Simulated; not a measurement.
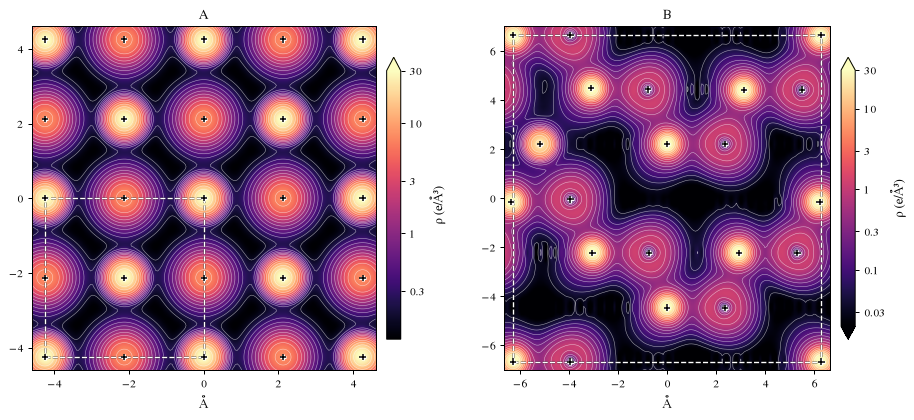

The valence charge density (pseudo) of 2 systems, each on a plane through atoms (crosses mark nuclei in the plane).

The calculation used an electronic-structure code, DFT PBE, scalar-relativistic, plane waves, PAW.

System 1: MgO, the (001) plane of the conventional cell. Space group Fm-3m; a structure from a database of computed crystals, not necessarily the ambient phase.

```
Mg O
1.0
     4.25359    0.00000    0.00000
     0.00000    4.25359    0.00000
     0.00000    0.00000    4.25359
Mg O
4 4
Direct
  0.00000 0.00000 0.00000
  0.50000 0.50000 0.00000
  0.50000 0.00000 0.50000
  0.00000 0.50000 0.50000
  0.50000 0.00000 0.00000
  0.00000 0.50000 0.00000
  0.00000 0.00000 0.50000
  0.50000 0.50000 0.50000
```

System 2: NaZn$_{16}$S$_{16}$ (cell charge +1, with a compensating background) (cell with a defect), the (110) plane of the calculation cell. 

> Match each panel to its system.

Panel A is system 1, MgO: the plane holds Mg and O. Mg–O (2.13 Å): the density is about 0.32 e/Å³ at the midpoint. Panel B is system 2, NaZn$_{16}$S$_{16}$: the plane holds Zn, S and Na. Zn–S (2.26 Å): the density is about 0.59 e/Å³ at the midpoint.

Wall times: PBE cell relaxation (2 atoms), 2.6 s on 4 threads of Arm Neoverse V1; PBE relaxation (33 atoms), 62 s on 4 threads of AMD EPYC 7R43 (Zen 3). This isn't a like-for-like benchmark. The hosts were shared, so the times are rough. The program was a development build.
